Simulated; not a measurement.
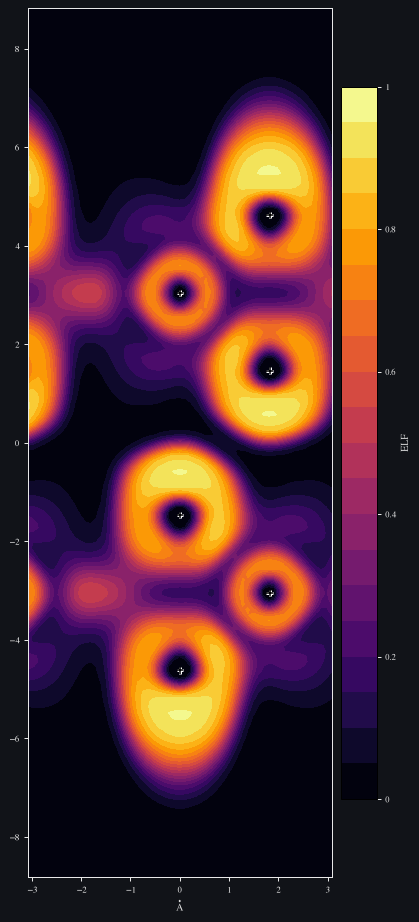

The ELF on a plane through atoms (crosses mark nuclei in the plane).

Computed with an electronic-structure code, DFT PBE+D3(BJ), scalar-relativistic, plane waves, PAW.

Candidates:
A. LaSe, a = 6.03 Å, b = 6.03 Å, c = 6.03 Å, α = 90.00°, β = 90.00°, γ = 90.00°. Space group Fm-3m; computed without spin polarisation.
B. WS₂ (slab), a = 3.16 Å, b = 3.16 Å, c = 44.44 Å, α = 90.00°, β = 90.00°, γ = 120.00°. 

**Which candidate gave the map?**

Candidate B: WS₂ on the (110) plane of the calculation cell, a cut from vacuum to vacuum, which holds S and W. W–S (2.41 Å): the ELF peaks at about 0.85 in the valence shell of S, 0.8 Å from its nucleus, and is about 0.50 at the midpoint.

Time and hardware: of two timed runs behind this (PBE+D3(BJ) cell relaxation), the shorter took 25 s of wall time and the longer 1.9 min, on one thread of Arm Neoverse V1. Shared hosts; development build.
